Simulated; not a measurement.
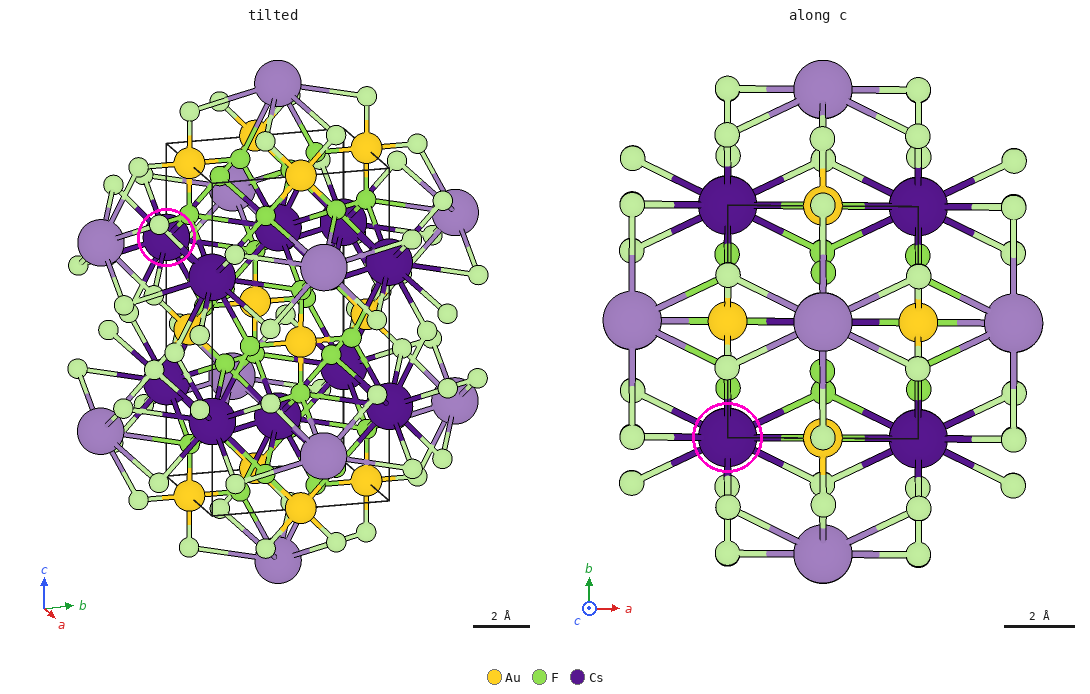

Ball-and-stick model, viewed slightly off an axis and along the c axis. The drawn cell (a repeat of the simulation cell) is outlined; an atom on or near a face, edge or corner is repeated at each equivalent position. Periodic images bonded to atoms of the box are shown as well, in fainter colours.

The composition is CsAuF₄.

**What surrounds each Au atom?**

Each Au has four F in a square planar arrangement at about 1.9 Å.

**One atom is circled. What is it, and what surrounds it?**

It is a caesium atom, bonded to twelve F at about 2.9 to 3.5 Å.

**Is the bonded network molecular, chain-like, layered or three-dimensional?**

With all bonds counted the structure is a three-dimensional framework. Leaving out the bonds to Cs, what remains is separate AuF4 groups.

Starting structure: a structure listed in the Materials Project. Relaxation method: DFT, PBEsol, plane waves, PAW.

Timing: the PBEsol relaxation behind this (12 atoms in its input) needed 23 s of wall time on one NVIDIA H100 GPU, with 2 threads of AMD EPYC 7R13 (Zen 3). The host was shared, so the time is rough. The program was a development build.
